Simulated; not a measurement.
**A series of single points on FeN**

System: FeN (2 atoms in the cell).
Method: Kohn-Sham DFT of a periodic cell, PBE, all-electron LAPW, scalar-relativistic, spin-polarised.

The 7 runs differ only in the geometry, by an even scaling of the cell at fixed fractional positions. The structure derives from an entry of the Crystallography Open Database.

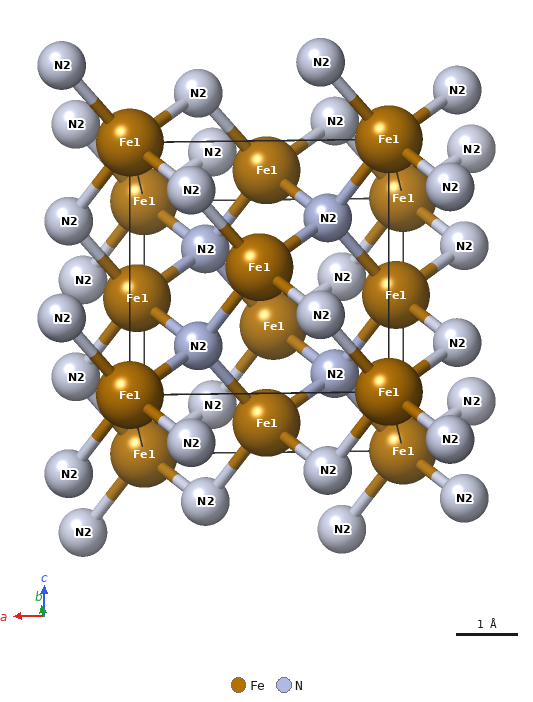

Figure 1. The structure of run 4 (ball-and-stick view of the cell 4 times as large as that of the calculation, set on its symmetry axes, seen at an oblique angle; neighbours outside the cell are drawn fainter; atoms are numbered from 1 in the order of the input).

## Input of run 4
```yaml
crystal:
  lattice:
    - [0.0, 2.1535, 2.1535]
    - [2.1535, 0.0, 2.1535]
    - [2.1535, 2.1535, 0.0]
  atoms:
    - { symbol: Fe, position: [0.0, 0.0, 0.0], spin: 3.0 }
    - { symbol: "N", position: [0.75, 0.75, 0.75] }
kpoints:
  mp_grid: { grid: [11, 11, 11] }
scf:
  occupations: { method: fermi_dirac, width: 0.05 }
hamiltonian:
  xc: pbe
  pseudopotentials: { kind: all_electron, lapw: { basis_error: 0.0005 } }
magnetization:
  spin_polarized: true
output:
  forces: true
  stress: true
  eigenvalues: true
```

Command:
```bash
dft run input.yaml --threads 2 --pin off --max-ram 5120MiB --backend cpu --events-out ev --progress --plain --runs-dir out
```

Lattice vectors (Å) and fractional positions of run 4:
```
   0.000000    2.153500    2.153500
   2.153500    0.000000    2.153500
   2.153500    2.153500    0.000000
Fe  0.000000  0.000000  0.000000
N   0.750000  0.750000  0.750000
```

Run 2 differs from it as follows:
```diff
-    - [0.0, 2.1535, 2.1535]
-    - [2.1535, 0.0, 2.1535]
-    - [2.1535, 2.1535, 0.0]
+    - [0.0, 2.1243950808, 2.1243950808]
+    - [2.1243950808, 0.0, 2.1243950808]
+    - [2.1243950808, 2.1243950808, 0.0]
```

## Results, with one run withheld

| run | volume per atom (Å³) | free energy per atom, from the lowest run given (meV) | pressure (GPa) |
| --- | --- | --- | --- |
| 1 | 9.388 | 0.00 | 0.69 |
| 2 | 9.588 | ? | ? |
| 3 | 9.787 | 11.77 | −9.74 |
| 4 | 9.987 | 26.69 | −14.12 |
| 5 | 10.187 | 46.77 | −18.03 |
| 6 | 10.386 | 71.46 | −21.50 |
| 7 | 10.586 | 100.23 | −24.60 |

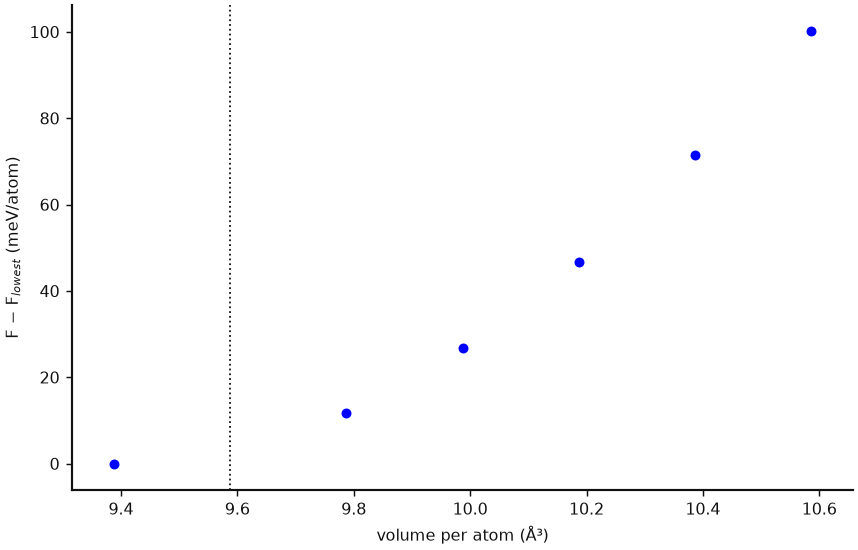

Figure 2. Free energy per atom of the runs given; the dotted line marks run 2.

Estimate the energy of run 2 from the others.

A cubic polynomial in V^(−2/3) (the Birch–Murnaghan form), fitted to the 6 runs given, misses them by at most 0.05 meV per atom. With x = V^(−2/3) − 0.21486 Å⁻², it reads F = 31.617 − 6657.9 x + 3.4687e+05 x² + 3.2715e+05 x³ (meV per atom). At run 2 it gives 2.66 meV per atom, and the run itself gives 2.64. The slope of the fit gives a pressure −dF/dV of −4.83 GPa there, and the run prints −4.82 GPa. The fit has its minimum at 9.412 Å³ per atom, where V d²F/dV² gives 271 GPa: the bulk modulus at this level, since symmetry fixes the shape and the positions.

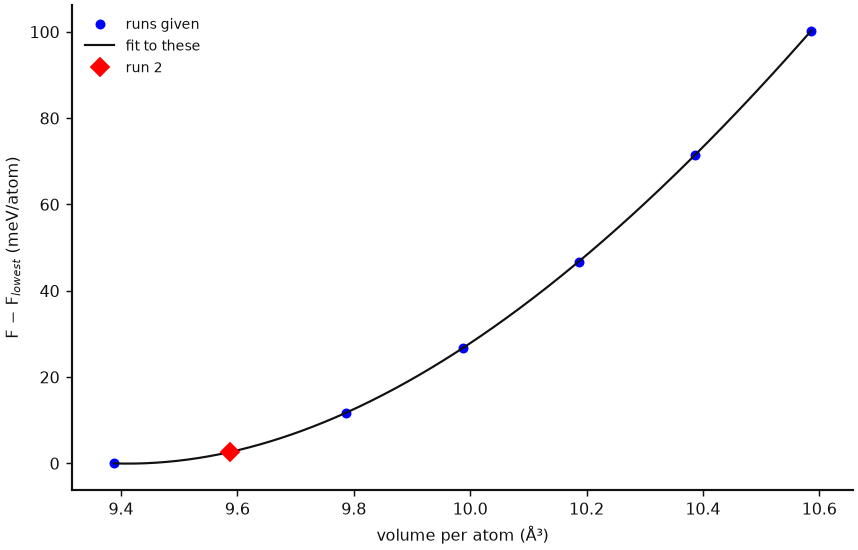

Figure 3. The fit and the withheld run.

## Output, shortened to warnings, some set-up lines, iterations and results (run 2)
```
WARN: the starting moments were not kept: the SCF closed with an absolute magnetisation of 1.9e-6 μB, where they sum to 3 μB in size (1 site). That is at most 0.1 of that sum. Measured as dr2_m measures the in/out step, that magnetisation stands 1.9e-13 eV from none, at or under the dr2_threshold of 1.0e-7 eV: it is no larger than a step whose dr2_m would equal this threshold. The system may hold …
Basis set: ecut = 505.6595488588777 eV, 531 PW (Γ), exchange–correlation at level 2
Symmetry: 24 space group operations
k-points: 56 of 1331 (time reversal used)
Initial density: superposition of atomic densities (chi_scale 0.1, normalization cell, long waves kept (reshape's long-wave potential 0.00 eV rms))
[...]
SCF iter   1: F=—  HF=-36125.280913 eV  |F-HF|=—  |Δ(HF+E_count)|=         —  Δρ=1.08e-1 (↑1.08e-1 ↓8.89e-2)  dr2=2.50e0  dr2_m=1.20e0  M=1.137 μB ∫|m|=1.215 μB  β_m=0.30  …
SCF iter   2: F=—  HF=-36124.825872 eV  |F-HF|=—  |Δ(HF+E_count)|=   4.55e-1  Δρ=8.18e-2 (↑7.73e-2 ↓8.18e-2)  dr2=6.62e-1  dr2_m=9.84e-1  M=0.793 μB ∫|m|=0.870 μB  β_m=0.65  …
SCF iter   3: F=—  HF=-36124.930214 eV  |F-HF|=—  |Δ(HF+E_count)|=   1.04e-1  Δρ=6.59e-2 (↑6.59e-2 ↓3.09e-2)  dr2=1.23e0  dr2_m=1.96e-1  M=0.272 μB ∫|m|=0.317 μB  β_m=0.73  …
SCF iter   4: F=—  HF=-36124.777040 eV  |F-HF|=—  |Δ(HF+E_count)|=   1.53e-1  Δρ=2.85e-2 (↑2.85e-2 ↓1.93e-2)  dr2=1.30e-1  dr2_m=6.99e-2  M=-0.085 μB ∫|m|=0.086 μB  β_m=0.57  …
SCF iter   5: F=—  HF=-36124.510543 eV  |F-HF|=—  |Δ(HF+E_count)|=   2.66e-1  Δρ=8.60e-3 (↑8.60e-3 ↓7.83e-3)  dr2=6.97e-4  dr2_m=1.14e-2  M=-0.033 μB ∫|m|=0.033 μB  β_m=0.76  …
SCF iter   6: F=—  HF=-36124.508721 eV  |F-HF|=—  |Δ(HF+E_count)|=         —  Δρ=4.83e-3 (↑3.02e-3 ↓4.83e-3)  dr2=1.57e-3  dr2_m=2.45e-3  M=0.023 μB ∫|m|=0.035 μB  β_m=0.75  …
SCF iter   7: F=—  HF=-36124.508047 eV  |F-HF|=—  |Δ(HF+E_count)|=   6.74e-4  Δρ=1.36e-3 (↑8.08e-4 ↓1.36e-3)  dr2=1.08e-4  dr2_m=1.91e-4  M=0.006 μB ∫|m|=0.011 μB  β_m=0.88  …
SCF iter   8: F=—  HF=-36124.508011 eV  |F-HF|=—  |Δ(HF+E_count)|=   3.63e-5  Δρ=1.59e-4 (↑1.28e-4 ↓1.59e-4)  dr2=2.94e-7  dr2_m=3.59e-6  M=0.001 μB ∫|m|=0.003 μB  β_m=0.94  …
SCF iter   9: F=—  HF=-36124.508013 eV  |F-HF|=—  |Δ(HF+E_count)|=   1.45e-6  Δρ=4.30e-5 (↑4.30e-5 ↓3.72e-5)  dr2=8.08e-9  dr2_m=2.81e-7  M=0.000 μB ∫|m|=0.001 μB  β_m=0.97  …
SCF iter  10: F=—  HF=-36124.508013 eV  |F-HF|=—  |Δ(HF+E_count)|=   3.06e-8  Δρ=4.83e-6 (↑3.68e-6 ↓4.83e-6)  dr2=2.35e-9  dr2_m=2.72e-9  M=0.000 μB ∫|m|=0.000 μB  β_m=0.93  …
SCF iter  11: F=—  HF=-36124.508013 eV  |F-HF|=—  |Δ(HF+E_count)|=   1.25e-9  Δρ=4.44e-7 (↑4.44e-7 ↓3.68e-7)  dr2=1.08e-10  dr2_m=3.74e-12  M=0.000 μB ∫|m|=0.000 μB  β_m=0.97 …
SCF iter  12: F=-36124.508013 eV  HF=-36124.508013 eV  |F-HF|=7.28e-12  |Δ(HF+E_count)|=  5.82e-11  Δρ=7.88e-8 (↑7.88e-8 ↓7.13e-8)  dr2=3.99e-12  dr2_m=1.20e-13  M=0.000 μB …
SCF 1 converged in 12 iterations: F = -36124.508013 eV  dr2 = 3.99e-12
WARN: the starting moments were not kept: the SCF closed with an absolute magnetisation of 1.9e-6 μB, where they sum to 3 μB in size (1 site). That is at most 0.1 of that sum. Measured as dr2_m measures the in/out step, that magnetisation stands 1.9e-13 eV from none, at or under the dr2_threshold …
SCF converged after 12 iterations
Magnetization: 0.0000 μB (14.5000 up, 14.5000 down)
Absolute magnetization: 0.0000 μB (∫|ρ↑−ρ↓|)
Spin contamination: 0.0000 ħ² per cell (⟨S²⟩ above its minimum at these occupations)
Per-site moments (μB) at R_I (Å): [(3.6542368064829134e-7, 1.0277635413559583), (-2.5044026097376104e-7, 0.812016538876677)]
Free energy (F): -36124.508013 eV
Harris-Foulkes:  -36124.508013 eV  (|F-HF|=7.28e-12)
Internal energy: -36124.497193 eV  (E = F + TS)
E sigma→0 (E₀):  -36124.502603 eV
Entropy (-TS):   -0.010820 eV (-5.410 meV/atom)
Fermi energy:    14.723501 eV
--- Per-component energies (eV) ---
  E_band       = -5043.621008
  E_kinetic    = 36595.721961
  E_xc         = -1708.283996
  E_electrostatic = -71011.935157  (all electrons and nuclei)
  E_smearing   = -0.010820  (= −TS)
  E_closure    = 0.000000  (closes the sum)
  E_atoms      = -36106.747130  (free atoms, spherical and without spin; not in F)
[...]
```

The program warns: some starting moments were not kept.

Timing: 7 timed runs behind this (PBE single point; inputs of 2 atoms) took 9.4 to 11 s of wall time each (median 9.9 s), on 2 threads of AMD EPYC 9R45 (Zen 5). The hosts were shared with other jobs. The program was a development build.
